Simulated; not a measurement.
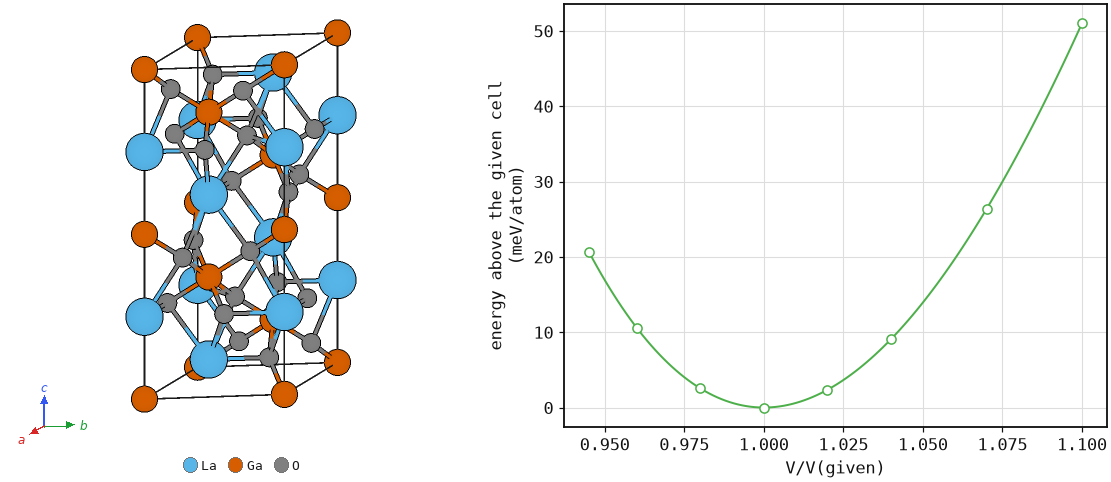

The picture above shows the energy above the given cell against V/V(given) for LaGaO₃, space group R-3c (No. 167). The conventional cell is drawn beside the plot.

Structure:
```cif
data_structure
_symmetry_space_group_name_H-M 'P 1'
_symmetry_Int_Tables_number 1
_cell_length_a 5.5288
_cell_length_b 5.5288
_cell_length_c 5.5288
_cell_angle_alpha 60.793
_cell_angle_beta 60.793
_cell_angle_gamma 60.793
_cell_volume 121.64
loop_
_atom_site_label
_atom_site_type_symbol
_atom_site_fract_x
_atom_site_fract_y
_atom_site_fract_z
_atom_site_occupancy
La1 La 0.25000 0.25000 0.25000 1
La2 La 0.75000 0.75000 0.75000 1
Ga1 Ga 0.00000 0.00000 0.00000 1
Ga2 Ga 0.50000 0.50000 0.50000 1
O1 O 0.81884 0.68116 0.25000 1
O2 O 0.25000 0.81884 0.68116 1
O3 O 0.68116 0.25000 0.81884 1
O4 O 0.18116 0.31884 0.75000 1
O5 O 0.75000 0.18116 0.31884 1
O6 O 0.31884 0.75000 0.18116 1
```

Calculation: plane-wave density functional theory, PAW datasets, Gaussian smearing 0.05 eV: equation of state, the given cell scaled in volume with shape and atoms relaxed at each volume (as far as symmetry leaves them free); third-order Birch-Murnaghan fit. Level: PBE, no spin polarisation.

PAW set soft_2; wave cutoff 420 eV; k mesh 6×6×6; symmetry use detected.

V(given) is 12.16 Å³/atom.

From this curve and the settings, what does the calculation give for the pressure and gap on the k mesh at the same points?

The pressure falls from 10.4 GPa at V/V(given) 0.945 to −12.3 GPa at 1.100, and changes sign near 1.000. The gap on the k mesh stays open and runs from 3.953 eV at V/V(given) 0.945 to 2.461 eV at 1.100.

| V/V(given) | pressure (GPa) | gap on the k mesh (eV) |
| --- | --- | --- |
| 0.945 | 10.4 | 3.953 |
| 0.960 | 7.3 | 3.781 |
| 0.980 | 3.4 | 3.565 |
| 1.000 | 0.0 | 3.359 |
| 1.020 | −3.0 | 3.162 |
| 1.040 | −5.8 | 2.973 |
| 1.070 | −9.3 | 2.706 |
| 1.100 | −12.3 | 2.461 |

Wall times with 10 atoms in the input, where recorded: PBE fixed-volume relaxation (7 runs), 15 to 23 s each; PBE single point, 23 s. They ran on 4 threads of Arm Neoverse V1. Launch command: `dft run input.yaml --threads 4 --pin off --max-ram 8192MiB --backend cpu --events-out ev --progress --plain --runs-dir out`. This isn't a like-for-like benchmark. The hosts were shared, so the times are rough. The program was a development build.
